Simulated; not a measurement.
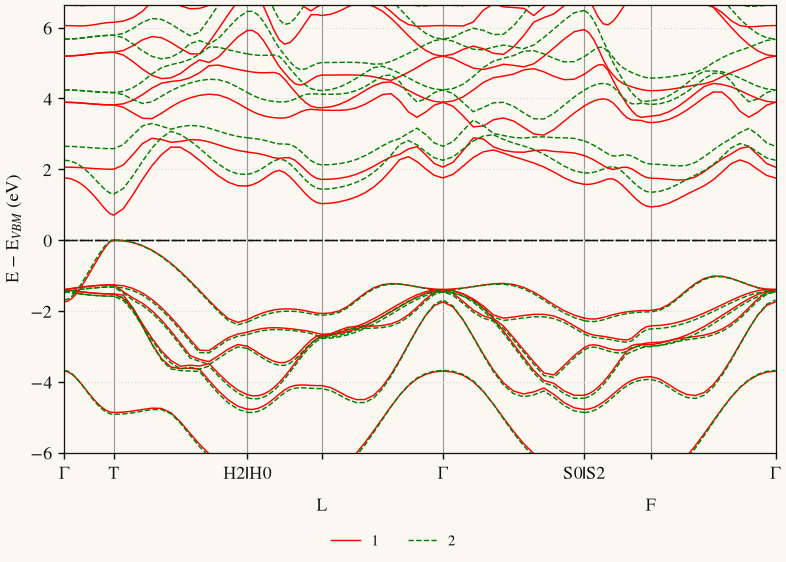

Band structures of GaSe, space group R3m, 4 atoms in the cell, by two methods on the same cell. Each is counted from its own valence-band top.

Question: Which curve is which? The methods: PBEsol, r2SCAN.

Answer: 1 is PBEsol; 2 is r2SCAN. PBEsol gives a gap of 0.71 eV along the path and r2SCAN gives a gap of 1.30 eV along the path.

Settings. PBEsol: DFT PBEsol, scalar-relativistic, plane waves, PAW, no spin polarisation, 12×12×12 k mesh, 420 eV cutoff, Gaussian smearing of 0.02 eV. r2SCAN: DFT r2SCAN, scalar-relativistic, plane waves, PAW, no spin polarisation, 12×12×12 k mesh, 500 eV cutoff, Gaussian smearing of 0.02 eV.

Timing: of two timed runs behind this (inputs of 4 atoms), the shorter took 5.5 min of wall time and the longer 7.8 min, on one thread of Intel Xeon at 2.7 GHz. The hosts were shared, and the program was a development build.
